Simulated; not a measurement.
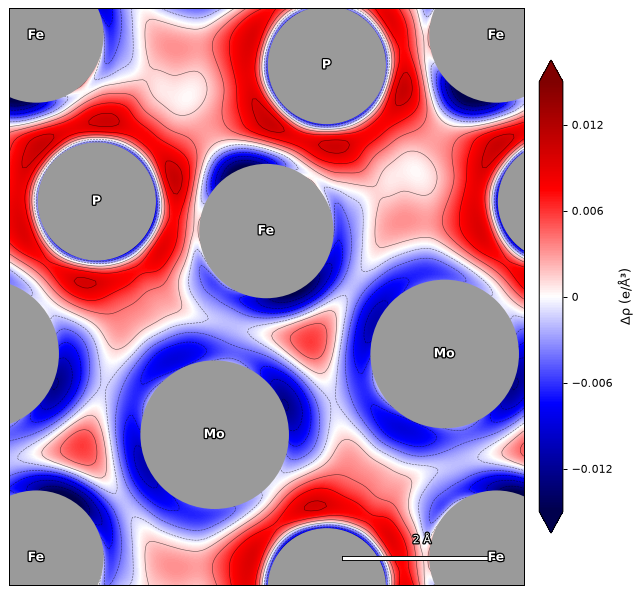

FeMoP: difference of two self-consistent densities at the same geometry, ρ(r2SCAN) − ρ(LDA), on the (010) plane of the conventional cell. Grey discs cover the cores, where the PAW densities can't be compared. Cores are masked to 0.9 Å (Fe), 1.0 Å (Mo) and 0.8 Å (P).

Space group Pnma; computed without spin polarisation. The cell comes from a database of computed structures, not from a measurement.

Both runs: unnamed code, scalar-relativistic, plane waves and PAW, same cutoff, k-points and PAW files (made with PBE).

Question: How does the change of level move the electrons?

Answer: Against LDA, and outside the masked cores, the largest gain, 0.012 e/Å³, lies 1.1 Å from a phosphorus nucleus and 1.5 Å from an iron one, and the largest loss lies at the edge of the masked core of Fe.
- Bader charges are Fe +0.01, Mo +0.72 and P −0.73 e with LDA and Fe +0.09, Mo +0.84 and P −0.94 e with r2SCAN.
- At this volume the pressure is −8 GPa with LDA and 0 GPa with r2SCAN.

Run times: 2.3 min (r2SCAN) and 100 s (base cell), on 4 threads of Arm Neoverse N1 (shared host).
